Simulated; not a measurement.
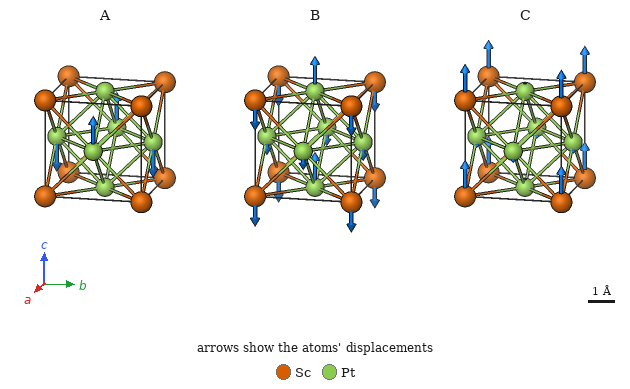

Modes of solid ScPt₃ relaxed at 5 GPa, space group Pm-3m (No. 221), at the zone centre (one member of each degenerate set). The blue arrows give the relative displacements of the atoms. A ball-and-stick model of the cell of the calculation, seen slightly off an axis.

Level of theory: DFT LDA, scalar-relativistic, plane waves, PAW.

The frequencies depend somewhat on the k-mesh and the smearing.

Question: Which are infrared-active and which Raman-active?

Answer: A is T₂u, silent by symmetry (neither infrared- nor Raman-active) (134 cm⁻¹). B is T₁u, infrared-active by symmetry (175 cm⁻¹). C is T₁u, infrared-active by symmetry (249 cm⁻¹). The crystal has a centre of inversion, so no mode is both. In a metal the free carriers screen the infrared response.

A run of the LDA phonon calculation behind this took 9.6 min (wall time) on one thread of Arm Neoverse V1, with a peak memory of 2 GiB. The host was shared, and the program was a development build.
